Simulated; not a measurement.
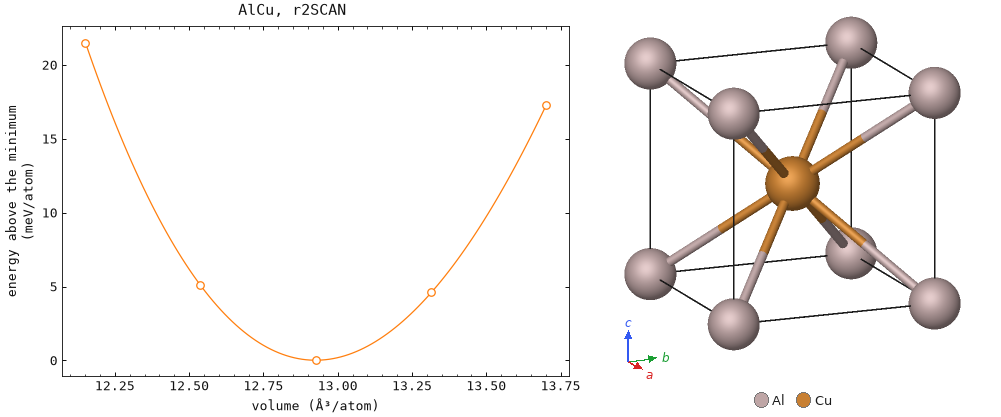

Plotted: energy above the minimum against volume for AlCu, space group Pm-3m (No. 221). The conventional cell is drawn beside the plot.

Structure:
```
Al Cu
1.0
     2.95684    0.00000    0.00000
     0.00000    2.95684    0.00000
     0.00000    0.00000    2.95684
Al Cu
1 1
Cartesian
  0.0000 0.0000 0.0000
  1.4784 1.4784 1.4784
```

How it was computed, with an electronic-structure code: third-order Birch-Murnaghan fit to density functional energies at scaled volumes of the given relaxed cell, shape and atoms relaxed at each volume (as far as symmetry leaves them free); energies count from the fitted minimum; plane waves with PAW datasets, Γ-centred k mesh. Level: r2SCAN, no spin polarisation.

- wave cutoff: 500 eV
- k mesh: 14×14×14
- occupations: Gaussian
- smearing width: 0.1 eV

From this curve and the settings, what does the calculation give for the pressure at the same points?

The pressure falls from 9.46 GPa at volume 12.150 Å³/atom to −6.76 GPa at 13.701 Å³/atom, and changes sign near 12.93 Å³/atom.

| volume (Å³/atom) | pressure (GPa) |
| --- | --- |
| 12.150 | 9.46 |
| 12.538 | 4.32 |
| 12.926 | −0.01 |
| 13.314 | −3.67 |
| 13.701 | −6.76 |

Wall times with 2 atoms in the input, where recorded: r2SCAN single point (4 runs), 6.2 to 7.3 s each; r2SCAN cell relaxation, 36 s. They ran on one thread of Intel Xeon Platinum 8259CL (Skylake/Cascade Lake). Each time covers all that its run computed. The hosts were shared with other jobs. The program was a development build.
